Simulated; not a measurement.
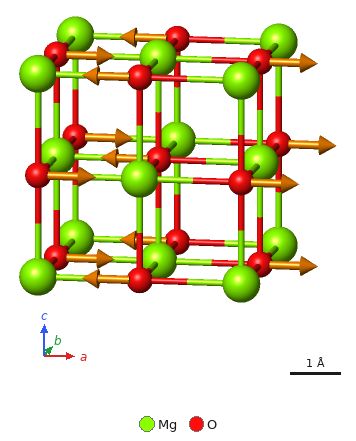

One vibrational mode of crystalline MgO at the zone centre of a doubled cell. The orange arrows are the displacements of the atoms (eigenvector over the root of the mass), of arbitrary overall length and sign. The picture is a ball-and-stick view of the conventional cell (2 times the calculation's cell), seen slightly off an axis. Lengths and directions refer to the drawn axes.

Method: DFT PBEsol, scalar-relativistic, plane waves, PAW. Set-up: plane-wave cutoff 420 eV; k-point mesh 8 × 8 × 6; occupations gaussian; smearing width 0.05 eV; no spin polarisation.

Frequencies are those without the non-analytic (LO–TO) term.

What mode is this, and where does it lie in the spectrum?

Answer. This is a non-degenerate mode at 535 cm⁻¹, the highest level (the three translations aside). The Mg atoms hardly move; atoms of one kind move against one another, with no net shift of their sublattice; it stretches short Mg–O bonds (2.11 Å). It changes sign from one half of the doubled cell to the other: it belongs to the zone boundary, q = (0, 1/2, 1/2) in the reciprocal vectors of the undoubled cell.

A run of the PBEsol phonon calculation behind this took 16 s of wall time on 2 threads of Intel Xeon at 2.5 GHz (Skylake/Cascade Lake), with a peak memory of 0.42 GiB. Command: `dft run input.yaml --threads 2 --pin off --max-ram 5120MiB --backend cpu --events-out ev --progress --plain --runs-dir out`. The host was shared with other jobs. The program was a development build.
